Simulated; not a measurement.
RbCl

```yaml
crystal:
  lattice:
    - [6.56975, 0.00000, 0.00000]
    - [0.00000, 6.56975, 0.00000]
    - [0.00000, 0.00000, 6.56975]
  atoms:
    - { symbol: Rb, position: [0.00000, 0.00000, 0.00000] }
    - { symbol: Rb, position: [0.50000, 0.50000, 0.00000] }
    - { symbol: Rb, position: [0.50000, 0.00000, 0.50000] }
    - { symbol: Rb, position: [0.00000, 0.50000, 0.50000] }
    - { symbol: Cl, position: [0.50000, 0.00000, 0.00000] }
    - { symbol: Cl, position: [0.00000, 0.50000, 0.00000] }
    - { symbol: Cl, position: [0.00000, 0.00000, 0.50000] }
    - { symbol: Cl, position: [0.50000, 0.50000, 0.50000] }
```

Space group Fm-3m.

Method: DFT, PBEsol, PAW with the program's default frozen-core files, scalar-relativistic.

What can the converged valence pseudo-density and electron localisation function tell about the bonding?

Answer. Rb–Cl (3.28 Å): ρ is about 0.09 e/Å³ halfway; the ELF is about 0.05 at the midpoint: a largely ionic contact.

Does the calculation give a band gap?

Answer. It is gapped, with a Kohn–Sham gap of 4.9 eV at the computed k-points (the band edges may lie off the mesh, which would make the gap smaller).

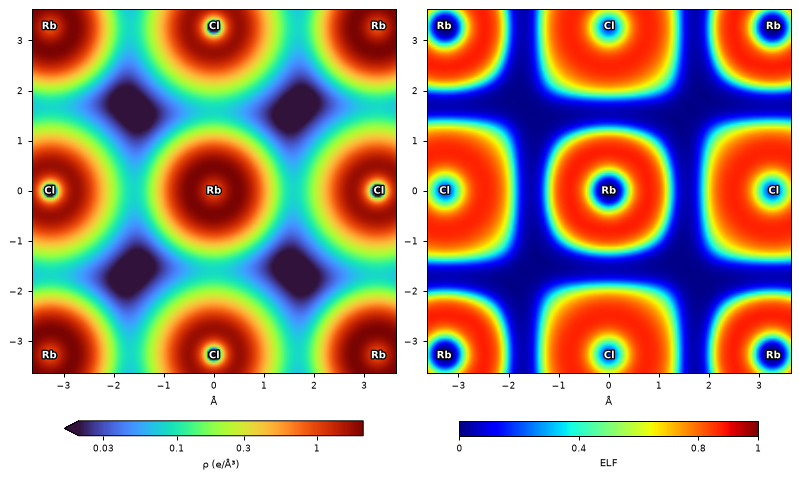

Computed valence pseudo-density and electron localisation function on the (010) plane of the conventional cell, in this order. 

The density is the valence pseudo-density of a PAW calculation; it isn't the true density close to the nuclei.

Run time: the run behind this (2 atoms in its input) needed 2.9 s on one thread of Arm Neoverse V2, with a peak memory of 0.33 GiB. The command was `dft run input.yaml --threads 1 --pin off --max-ram 3072MiB --backend cpu --events-out ev --progress --plain --runs-dir out`. The host was shared, and the program was a development build.
